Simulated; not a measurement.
## Run report: K, geometry relaxation

System: K (Cmmm, 5 atoms in the cell).
Method: DFT PBEsol, scalar-relativistic, plane waves, PAW, no spin polarisation.

The structure derives from an entry of the Crystallography Open Database.

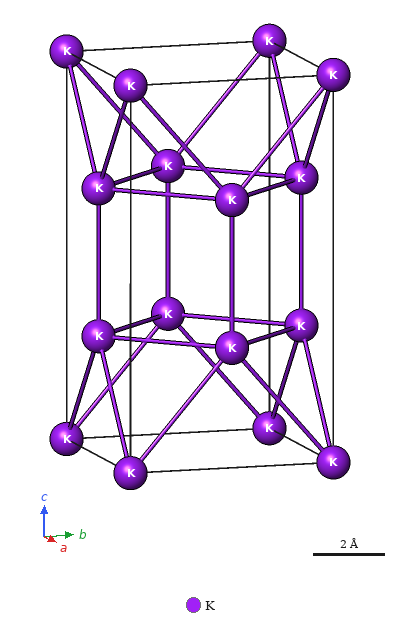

Fig. 1: The starting structure (ball-and-stick view of the cell of the calculation, seen slightly off an axis). An atom can appear more than once, as a periodic image. Near neighbours in the periodic cell (some may lie outside the picture): K has 7 K at 4.25 to 4.58 Å; K has 8 K at 4.58 Å.

The input:
```yaml
crystal:
  lattice:
    - [4.2651245717, -4.2588285791, 0.0]
    - [4.2651245717, 4.2588285791, 0.0]
    - [0.0, 0.0, 11.1454937549]
  atoms:
    - { symbol: K, position: [0.5, 0.0, 0.3092481955] }
    - { symbol: K, position: [0.0, 0.5, 0.6907518045] }
    - { symbol: K, position: [0.0, 0.5, 0.3092481955] }
    - { symbol: K, position: [0.5, 0.0, 0.6907518045] }
    - { symbol: K, position: [0.0, 0.0, 0.0] }
basis:
  ecutwfc: 420
kpoints:
  mp_grid: { grid: [6, 6, 4] }
hamiltonian:
  xc: pbesol
scf:
  occupations: { method: gaussian, width: 0.1 }
output:
  forces: true
  stress: true
  eigenvalues: true
  write_density: true
  write_potential: true
  elf: true
  volumetric_format: npy
relax:
  adjacent_minimum: "off"
  f_tol: 0.005
  max_steps: 80
  cell: { stress_tol: 0.05 }
```

Run on 1 thread of Arm Neoverse V1, 24 GiB of memory available, shared host.

Run as:
```bash
dft run input.yaml --threads 1 --pin off --max-ram 2560MiB --backend cpu --events-out ev --progress --plain --runs-dir out
```

Log:
```
Engine: dft, aarch64-unknown-linux-gnu
Pseudopotentials: kind: paw
Pseudopotential: K, paw, valence charge 9, recommended cutoff 420 eV (normal), K.paw
Functional definition: PBEsol
  exchange = pbesol_x
  correlation = pbesol_c
Crystal: 5 atoms, lattice volume = 404.903 Å³
Basis set: ecut = 420 eV, 7921 PW (Γ), exchange–correlation on 90×90×150 points (8 copies of the dense FFT grid, shifted against one another)
Bands: 28, of which v1, the nominal top of the filled ones, is band 23 counted from 1 (22 counted from 0)
Symmetry: 8 space group operations
Space group: Cmmm (ITA 65), of the structure as read, at distance tolerance 7.4e-5 Å
k-points: 39 of 144
Non-local potential: K, projectors of the file, l = 0: 3, l = 1: 2, l = 2: 2
PAW form: soft (Blöchl's): semilocal exchange-correlation on the pseudo side does not see the compensation charge
PAW frozen core: K, regenerated for the run's functional, and the local potential with it (the file was generated under x = pbe(κ = 0.804, μ = 0.2195149727645171), c = pbe(β = 0.06672455060314922))
PAW one-centre angular grid: K, 110 points (default); XC on 64 Gauss nodes
Initial density: superposition of atomic densities (neutral atoms: chi_scale 0, normalization atom), corrected by the library's trained network
Initial wavefunctions: pseudopotential atomic-orbital guess
Functional: x = pbesol(κ = 0.804, μ = 0.12345679012345678), c = pbesol(β = 0.046)
SCF iter   1: F=—  HF=-7579.561757 eV  |F-HF|=—  |Δ(HF+E_count)|=         —  Δρ=1.07e-3  dr2=6.39e-3  ethr=1.77e-3  ⟨swp⟩=7.2  Hψ=5019  notcnv=0
preconditioner: auto → LDOS  [metal: Δε(μ)=0.026 eV  Ē_g=1.881 eV  σ=0.100 eV  W_gap=0.14  n_scr=46 (ndim 8)  ℏωp=4.1 eV  f_vac=0.010  D(μ)=5.13/eV (n_scr^D=20)  β→1.0]
SCF iter   2: F=—  HF=-7579.562467 eV  |F-HF|=—  |Δ(HF+E_count)|=   7.10e-4  Δρ=3.15e-4  dr2=6.11e-4  ethr=1.42e-5  ⟨swp⟩=2.9  Hψ=2486  notcnv=0
preconditioner: auto → Kerker (q_TF=auto, 1.892 Å⁻¹)  [metal: Δε(μ)=0.041 eV  Ē_g=1.881 eV  σ=0.100 eV  W_gap=0.22  n_scr=46 (ndim 8)  ℏωp=4.1 eV  f_vac=0.009  D(μ)=5.21/eV (n_scr^D=20)  β→0.5]
SCF iter   3: F=—  HF=-7579.562349 eV  |F-HF|=—  |Δ(HF+E_count)|=   1.19e-4  Δρ=8.68e-5  dr2=1.56e-4  ethr=1.36e-6  ⟨swp⟩=2.9  Hψ=2146  notcnv=0
SCF iter   4: F=—  HF=-7579.562328 eV  |F-HF|=—  |Δ(HF+E_count)|=   2.07e-5  Δρ=3.57e-5  dr2=1.47e-5  ethr=3.46e-7  ⟨swp⟩=1.9  Hψ=1147  notcnv=0
SCF iter   5: F=—  HF=-7579.562171 eV  |F-HF|=—  |Δ(HF+E_count)|=   1.57e-4  Δρ=9.78e-6  dr2=1.76e-6  ethr=3.26e-8  ⟨swp⟩=2.1  Hψ=1265  notcnv=0
SCF iter   6: F=—  HF=-7579.562171 eV  |F-HF|=—  |Δ(HF+E_count)|=   1.57e-7  Δρ=4.44e-6  dr2=3.66e-7  ethr=3.92e-9  ⟨swp⟩=1.9  Hψ=1133  notcnv=0
SCF iter   7: F=-7579.562171 eV  HF=-7579.562171 eV  |F-HF|=4.96e-9  |Δ(HF+E_count)|=   7.00e-8  Δρ=1.35e-6  dr2=1.39e-8  ethr=2.22e-10  ⟨swp⟩=13.4  Hψ=7512  notcnv=0
SCF 1 converged in 7 iterations: F = -7579.562171 eV  dr2 = 1.39e-8
  greatest PAW one-centre occupation: 0.987 electrons in one spin orbital (limit 2), on the K atom at site 3 (counted from 0), in its partial waves of l = 0
relax step   1: F+E_penalty+E_count = -7579.56217071 eV  Δ(F+E_penalty+E_count) = +0.000e0 eV  max|allowed force component| = 4.436e-4 eV/Å  Δτ_max = 0.0000 Å  P = -0.001 GPa  Ω = 404.903 Å³  (7 SCF iters, dr2 threshold 1.00e-7 eV, accepted)
Initial density: handed on by an earlier stage of this run
Initial wavefunctions: pseudopotential atomic-orbital guess (no wavefunctions were taken with the density)
iter 1 solved again at ethr=2.01e-7 eV; its pass at ethr=3.10e-3 eV (dr2=9.04e-5 eV) is discarded
SCF iter   1: F=—  HF=-7579.562330 eV  |F-HF|=—  |Δ(HF+E_count)|=         —  Δρ=1.44e-6  dr2=1.90e-8  ethr=2.01e-7  ⟨swp⟩=5.1  Hψ=7993  notcnv=0
eigensolver tolerance schedule: the retry pair's looser diagonalisation over-reported the residual by 4765.44 of it (diagonalisation noise at 0.45 of the residual, at the tolerance the schedule requests for it); recorded, not acted on — ethr = c·dr2/N_el stays at c = 1.0e-1
preconditioner: auto → Kerker (q_TF=auto, 1.892 Å⁻¹)  [metal: Δε(μ)=0.043 eV  Ē_g=1.881 eV  σ=0.100 eV  W_gap=0.24  n_scr=46 (ndim 8)  ℏωp=4.1 eV  f_vac=0.009  D(μ)=5.23/eV (n_scr^D=20)]
SCF iter   2: F=—  HF=-7579.562171 eV  |F-HF|=—  |Δ(HF+E_count)|=   1.59e-4  Δρ=8.51e-7  dr2=7.77e-9  ethr=4.22e-11  ⟨swp⟩=3.0  Hψ=2153  notcnv=0
SCF iter   3: F=—  HF=-7579.562171 eV  |F-HF|=—  |Δ(HF+E_count)|=   3.24e-9  Δρ=3.42e-7  dr2=2.12e-9  ethr=1.73e-11  ⟨swp⟩=2.0  Hψ=1189  notcnv=0
SCF iter   4: F=—  HF=-7579.562171 eV  |F-HF|=—  |Δ(HF+E_count)|=  2.22e-10  Δρ=1.62e-7  dr2=2.56e-10  ethr=4.70e-12  ⟨swp⟩=2.0  Hψ=1190  notcnv=0
SCF iter   5: F=-7579.562171 eV  HF=-7579.562171 eV  |F-HF|=9.09e-13  |Δ(HF+E_count)|=  2.36e-11  Δρ=4.08e-8  dr2=1.98e-11  ethr=1.00e-12  ⟨swp⟩=6.1  Hψ=5246  notcnv=0
SCF 2 converged in 5 iterations: F = -7579.562171 eV  dr2 = 1.98e-11
relax step   2: F+E_penalty+E_count = -7579.56217071 eV  Δ(F+E_penalty+E_count) = -2.118e-9 eV  max|allowed force component| = 4.485e-4 eV/Å  Δτ_max = 0.0000 Å  P = -0.001 GPa  Ω = 404.903 Å³  stress off target by 7.95e-3 GPa  SCF on the basis re-selected at this cell (its energy is not comparable with the rows above)  (5 SCF iters)
```

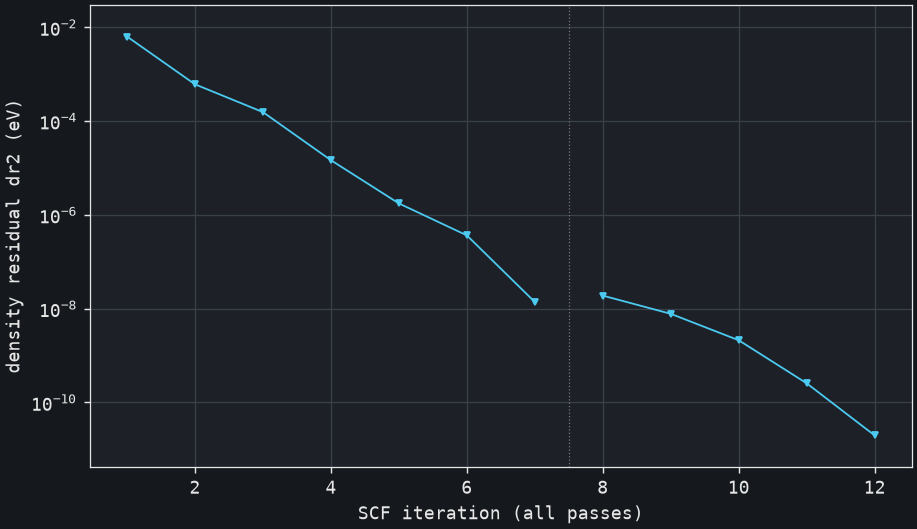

Fig. 2: Convergence of the self-consistent field: density residual dr2 against the SCF iteration. The dotted lines part the SCF passes of the relaxation: geometry steps, rejected trials and re-solves on a re-selected basis. The passes take 7 and 5 iterations.

```
basis re-selected at this cell: Δ(F+E_penalty+E_count) = -2.118e-9 eV, ΔP = +0.000 GPa vs the last step (what re-selecting the basis moved, of the pressure what is left beyond the Pulay correction that the steps carried, after the strain that the cell walked since its last selection, with what the two solves' SCF thresholds leave and, on support functions, any second-order correction that the steps lacked; it is no measure of the basis error at this ecutwfc). This SCF's stress stands 7.95e-3 GPa from its target on what of the cell is left free (relax.cell.stress_tol is 5.00e-2 GPa) and its largest allowed force component is 4.48e-4 eV/Å (relax.f_tol is 5.00e-3 eV/Å): within both
SCF converged after 5 iterations
Free energy (F): -7579.562171 eV
Harris-Foulkes:  -7579.562171 eV  (|F-HF|=9.09e-13)
Internal energy: -7579.536010 eV  (E = F + TS)
E sigma→0 (E₀):  -7579.549091 eV
Entropy (-TS):   -0.026160 eV (-5.232 meV/atom)
Fermi energy:    1.398599 eV
--- Per-component energies (eV) ---
  E_band       = -735.387170
  E_kinetic    = 1259.021195
  E_local      = -4012.617327  (includes V_loc(G=0)·N_el)
  E_nonlocal   = 69.330720
  E_hartree    = 1451.809136
  E_xc         = -659.284793
  E_vxc        = -807.597673  (∫ρ·V_xc dr)
  E_paw        = -3809.104812  (= ΣΔE_a)
  E_vpaw       = -147.142388  (= ΣTr[D̂ρ^β])
  E_aug_tail   = -0.000016  (compensation charges beyond the density's cutoff)
  E_ewald      = -1879.229540
  E_core_change = 0.539426  (= ΣΔE_core)
  E_smearing   = -0.026160  (= −TS)
  E_closure    = -0.000000  (closes the sum)
  Σ components = -7579.562171   (vs F -7579.562171, Δ=0.00e0)
--- Forces (eV/Å), atoms counted from 1 ---
  atom   1  K      0.00000000     0.00000000    -0.00044846
  atom   2  K      0.00000000     0.00000000     0.00044846
  atom   3  K      0.00000000     0.00000000    -0.00044846
  atom   4  K      0.00000000     0.00000000     0.00044846
  atom   5  K     -0.00000000     0.00000000     0.00000000
  max |Σ_I F_I| component: 2.71e-20 eV/Å
--- Stress (GPa, compression-positive) ---
       -0.007952       0.000000       0.000000
        0.000000       0.001612       0.000000
        0.000000       0.000000       0.002713
  P = ⅓ Tr σ = -0.0012 GPa (-0.012 kbar)
--- Band table (eV; the first three rows and the last of 39) ---
  k-point 0: bands = ["-30.8075", "-30.8049", "-30.7977", "-30.7953", "-30.7797", "-14.3928", "-14.3917", "-14.3854", "-14.3843", "-14.3839", "-14.3624", "-14.3520", "-14.3260", "-14.3259", "-14.3176", "-14.3051", "-14.3049", "-14.3036", "-14.3033", "-14.3002", "-0.6891", "0.4582", "0.8410", "2.4966", "3.1754", "3.2553", "3.4460", "3.5799"]
  k-point 1: bands = ["-30.8074", "-30.8049", "-30.7977", "-30.7953", "-30.7797", "-14.3921", "-14.3909", "-14.3882", "-14.3862", "-14.3851", "-14.3623", "-14.3441", "-14.3257", "-14.3256", "-14.3177", "-14.3068", "-14.3065", "-14.3039", "-14.3022", "-14.3019", "-0.6078", "0.0711", "1.3475", "2.5254", "2.9153", "3.0710", "3.3369", "3.5858"]
  k-point 2: bands = ["-30.8074", "-30.8050", "-30.7977", "-30.7953", "-30.7797", "-14.3914", "-14.3911", "-14.3900", "-14.3872", "-14.3861", "-14.3622", "-14.3356", "-14.3254", "-14.3253", "-14.3177", "-14.3091", "-14.3077", "-14.3074", "-14.3014", "-14.3011", "-0.4350", "-0.2500", "2.0304", "2.1265", "2.6708", "2.9487", "3.4627", "3.5928"]
  k-point 38: bands = ["-30.8025", "-30.8024", "-30.8001", "-30.8000", "-30.7798", "-14.4064", "-14.4053", "-14.4001", "-14.3923", "-14.3727", "-14.3725", "-14.3441", "-14.3440", "-14.3092", "-14.3092", "-14.3091", "-14.3041", "-14.3002", "-14.2953", "-14.2913", "1.5685", "1.6207", "1.6279", "1.6871", "1.7743", "1.9034", "1.9101", "2.0213"]
--- Relaxed structure (1 steps of the walk, 1 accepted, 1 SCFs on fresh bases) ---
  F+E_penalty+E_count = -7579.56217071 eV   max|allowed force component| = 4.485e-4 eV/Å   (the final SCF, on the basis selected at the relaxed cell)
  cell:  # Å, volume = 404.9032 Å³
    - [4.2651245717, -4.2588285791, 0.0]
    - [4.2651245717, 4.2588285791, 0.0]
    - [0.0, 0.0, 11.1454937549]
  atoms:
    - { symbol: K, position: [0.5, 0.0, 0.3092481955] }
    - { symbol: K, position: [0.0, 0.5, 0.6907518045000001] }
    - { symbol: K, position: [0.0, 0.5, 0.3092481955] }
    - { symbol: K, position: [0.5, 0.0, 0.6907518045000001] }
    - { symbol: K, position: [0.0, 0.0, 0.0] }
```

Trajectory as extended XYZ (Å, eV, eV/Å), 2 frames, from step=1 to step=2:
```
5
Lattice="4.2651 -4.2588 0.0000 4.2651 4.2588 0.0000 0.0000 0.0000 11.1455" Properties=species:S:1:pos:R:3:forces:R:3 step=1 energy=-7579.56217 pressure_GPa=-0.00
K     2.1326   -2.1294    3.4467    0.0000   0.0000  -0.0004
K     2.1326    2.1294    7.6988    0.0000   0.0000   0.0004
K     2.1326    2.1294    3.4467    0.0000   0.0000  -0.0004
K     2.1326   -2.1294    7.6988    0.0000   0.0000   0.0004
K     0.0000    0.0000    0.0000    0.0000   0.0000   0.0000
5
Lattice="4.2651 -4.2588 0.0000 4.2651 4.2588 0.0000 0.0000 0.0000 11.1455" Properties=species:S:1:pos:R:3:forces:R:3 step=2 energy=-7579.56217 pressure_GPa=-0.00
K     2.1326   -2.1294    3.4467    0.0000   0.0000  -0.0004
K     2.1326    2.1294    7.6988    0.0000   0.0000   0.0004
K     2.1326    2.1294    3.4467    0.0000   0.0000  -0.0004
K     2.1326   -2.1294    7.6988    0.0000   0.0000   0.0004
K     0.0000    0.0000    0.0000    0.0000   0.0000   0.0000
```

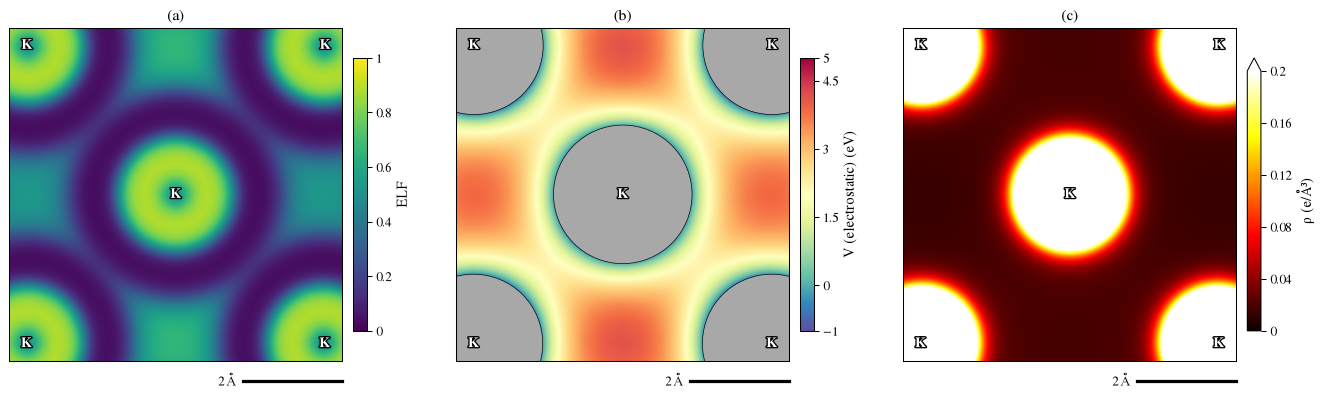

Fig. 3: (a) ELF; (b) electrostatic potential (local pseudopotential plus Hartree) felt by an electron; (c) valence pseudo-density on the (001) plane of the conventional cell. Grey discs, where drawn, cover atomic cores. The section cuts through K sites. K–K (4.27 Å): ρ is about 0.02 e/Å³ halfway; the ELF is about 0.15 at the midpoint; no localised pair between them. Away from the nuclei the density in this plane falls to 0.01 e/Å³ at its lowest. The strong features right at K lie inside the PAW spheres (semicore, d or f shells) and say nothing about bonding. Outside the cores the potential energy rises away from the atoms and is highest about 3.0 Å from the nearest atoms; outside the discs it spans about 4 eV, and its zero is arbitrary. In a PAW calculation such maps are meaningful between the atoms, not at the nuclei.

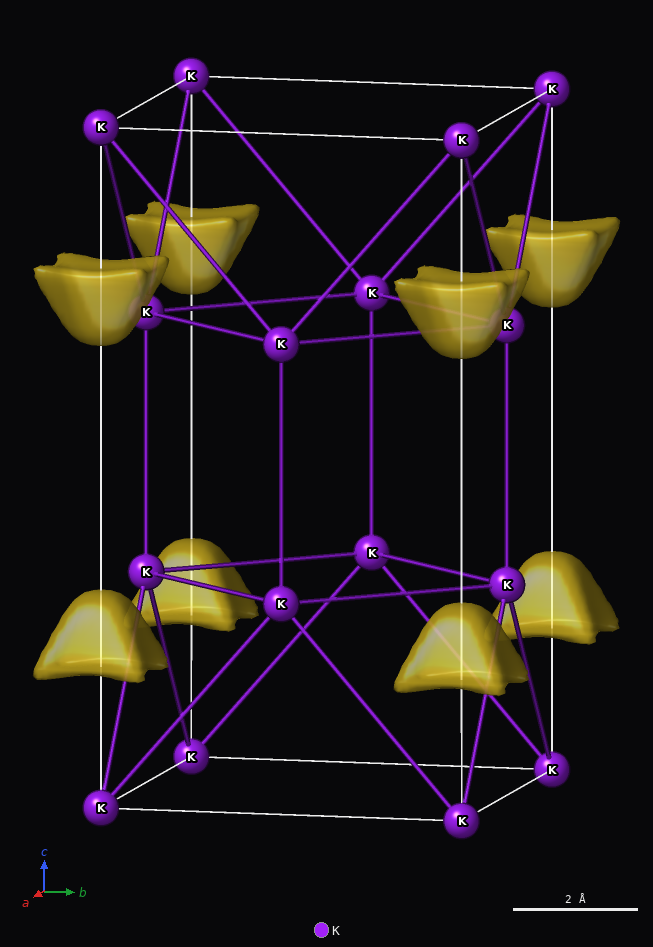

Fig. 4: Isosurface of the ELF at 0.6 (yellow), seen slightly off an axis. Core shells and regions of very low density are left out. Sticks mark near contacts. The outline is the cell set on symmetry axes. Values along some short contacts: K–K (4.25 Å): the ELF is about 0.10 at the midpoint; no localised pair between them. K–K (4.58 Å): the ELF is about 0.35 at the midpoint (no localised pair between them).

Summary:

- outcome: converged
- space group (tolerance 0.01 Å): Cmmm (65)
- electrons treated: 45
- free energy: −7579.5622 eV
- Fermi energy: 1.399 eV
- gap on the k-point mesh: none (metallic)
- pressure: 0.00 GPa
- final volume: 404.90 Å³
- largest force (length of the vector) at the end: under 0.001 eV/Å
- final cell: a = 6.027 Å, b = 6.027 Å, c = 11.145 Å, α = 90.00°, β = 90.00°, γ = 89.92°
- wall time: 58 s
- peak memory: 0.68 GiB
